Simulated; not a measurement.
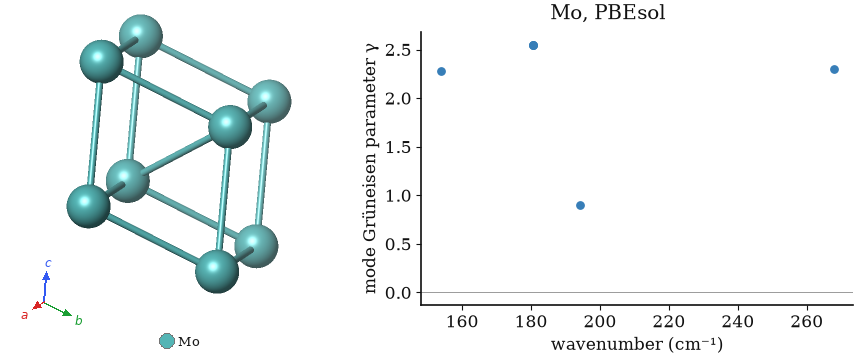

Plotted: mode Grüneisen parameters against frequency for Mo, space group Im-3m (No. 229). The cell is drawn beside the plot.

The given structure:
```xyz
1
Lattice="-1.5651 1.5651 1.5651 1.5651 -1.5651 1.5651 1.5651 1.5651 -1.5651" Properties=species:S:1:pos:R:3 pbc="T T T"
Mo    0.0000    0.0000    0.0000
```

Calculation: mode Grüneisen parameters, minus d ln(frequency) over d ln(volume), from cells at 0.98 and 1.02 times the rest volume with shape and atoms relaxed, modes matched by rank; plane waves with PAW datasets, Γ-centred k mesh. Level: PBEsol, no spin polarisation.

- wave cutoff: 420 eV
- k mesh: 20×20×20
- occupations: Fermi–Dirac
- smearing width: 0.15 eV
- phonon method: linear response
- q mesh: 2×2×2

> What range do the mode Grüneisen parameters cover, and does any mode soften under pressure?

They run from 0.90 to 2.55; none is negative, so every mode shown stiffens under compression.

Caveats: levels loosely converged; metal sensitive to the k mesh.

Wall times: PBEsol single point (2 runs), 1.1 s each; PBEsol cell relaxation, 5.2 s; PBEsol phonon run (3 runs), 31 to 34 s each. They ran on one thread of AMD EPYC 9R45 (Zen 5). This isn't a like-for-like benchmark. The hosts were shared with other jobs. The program was a development build.
